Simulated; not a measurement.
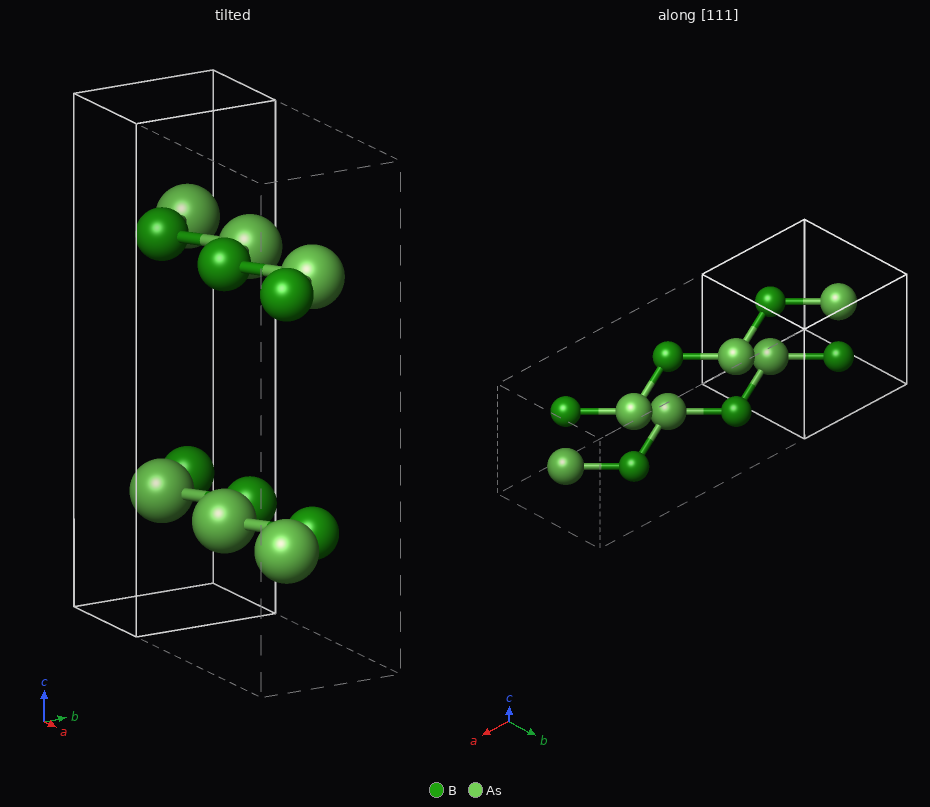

The crystal in a ball-and-stick representation, seen slightly off an axis and along [111]. One conventional unit cell is drawn solid; the view covers 3×1×1 cells. Cell: a = 3.366 Å, b = 3.366 Å, c = 8.473 Å, α = 90.00°, β = 90.00°, γ = 120.00°.

What can be read from this drawing?

Formula: BAs. Its lattice is primitive hexagonal, its space group P6_3/mmc (No. 194). In the cell are 2 B, 2 As, which makes 2 formula units. About every B there are three As in a trigonal planar arrangement at about 1.9 Å. Each As atom has three B in a trigonal planar arrangement at about 1.9 Å around it. The contacts within bonding distance build BAs layers parallel to (001).

Starting structure: a structure listed in the Materials Project, with elements exchanged, so it need not be a known form of the compound. The geometry comes from a coarse first relaxation with DFT r2SCAN, scalar-relativistic, plane waves, PAW.

Time and hardware: the r2SCAN cell relaxation behind this (4 atoms in its input) took 66 s of wall time on one thread of Intel Xeon at 2.5 GHz (Skylake/Cascade Lake), with a peak memory of 0.56 GiB. The host was shared, so the time is rough. The program was a development build.
